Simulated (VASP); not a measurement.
ZrS, space group P4/nmm:1 (No. 129), a = 3.550 Å, b = 3.550 Å, c = 6.310 Å, α = 90.00°, β = 90.00°, γ = 90.00°

```json
{"site": "Zr", "Wyckoff": "2c", "x": "0.5000", "y": "0.0000", "z": "0.8100"}
{"site": "S", "Wyckoff": "2c", "x": "0.5000", "y": "0.0000", "z": "0.3100"}
```

Source: an entry of the Crystallography Open Database, as set up for an electronic-structure calculation.

Q: Describe the coordination of Zr.

A: ZrS6: a strongly distorted octahedron (coordination number 6, S = 3.33; next best trigonal prism, S = 19.3). Bonds: 4 × Zr–S 2.62 Å and 2 × Zr–S 3.15 Å. The next neighbour, not counted, lies at 3.47 Å.

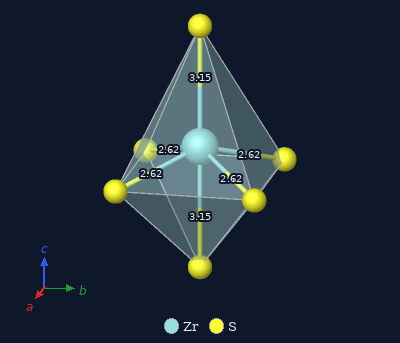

The polyhedron about Zr. Continuous shape measures are computed against ideal polyhedra (0 is ideal; above about 3 the distortion is strong).

Cost: the PBE single point behind this (4 atoms in its input) took 68 s of wall time on one MPI rank of Intel Xeon Platinum 8488C (Sapphire Rapids). The command was `mpirun -np 1 vasp_std > vasp.out`. The host was shared with other jobs, which can slow a run.
